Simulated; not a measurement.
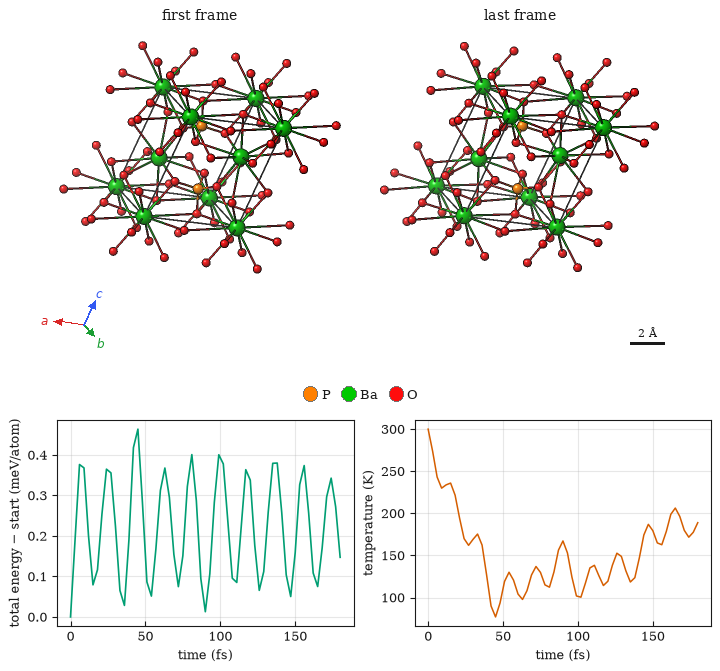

Molecular dynamics of a 13-atom cell of Ba3P2O8 (set up in R-3m), 180 fs long. A ball-and-stick model of the simulation cell, seen from a free direction. Bonds to atoms that aren't drawn are left out.

All numbers below come from an electronic-structure code, DFT, PAW plane waves, PBE. Set-up: plane-wave cutoff 420 eV; k-point mesh 3 × 3 × 2; cold smearing 0.15 eV; constant energy (NVE); velocities drawn for 300 K; time step 3 fs.

Check the integration.

Answer. The total energy stays between 0 and 0.46 meV per atom of its start. A straight-line fit has a slope that amounts to +0.0056 meV per atom over 180 fs (under 0.1 % of the mean kinetic energy), and the ripple about it is 2.3 % of the kinetic energy's fluctuation. With a drift under 2 % and a ripple under 7 %, the integration is accurate. Over the second half the temperature averages 152 K (spread ±30 K). The potential energy still changes at the end, so equilibrium isn't shown. The potential energy in the second half lies on average 17.8 meV per atom above the first frame.

The run took of the order of 4 core-minutes on a shared host.
